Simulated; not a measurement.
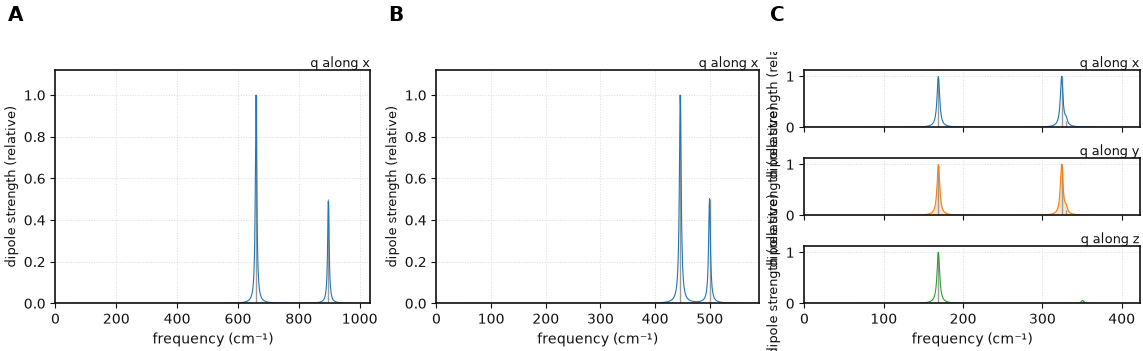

Each panel shows the polar optical modes, transverse and longitudinal, approaching the zone centre along x for one of these solids: AlN, F-43m (No. 216), 10.3 Å³/atom; AlP, F-43m (No. 216), 19.8 Å³/atom; ZrS₂, P-3m1 (No. 164), 20.6 Å³/atom.

How it was computed, with an electronic-structure code: optical phonons of an insulator on the approach to the zone centre along x, y and z with the field of polar modes, imaginary frequencies are negative; plane waves with PAW datasets. Level: LDA, no spin polarisation.

Which panel belongs to which solid?

A is AlN (strongest line at 659.5, highest clear line at 897.2 cm⁻¹); B is AlP (strongest line at 446.0, highest clear line at 499.5 cm⁻¹); C is ZrS₂ (strongest line at 168.8, highest clear line at 324.3 cm⁻¹).

For ZrS₂, limits of the calculation: a crossing between the sampled k points may be missed; response not fully shown to be converged on the k mesh.

Timing: 3 timed runs behind this (LDA phonon) took 21 s to 2.6 min of wall time each, on one thread of Intel Xeon Platinum 8488C (Sapphire Rapids). The hosts were shared, and the program was a development build.
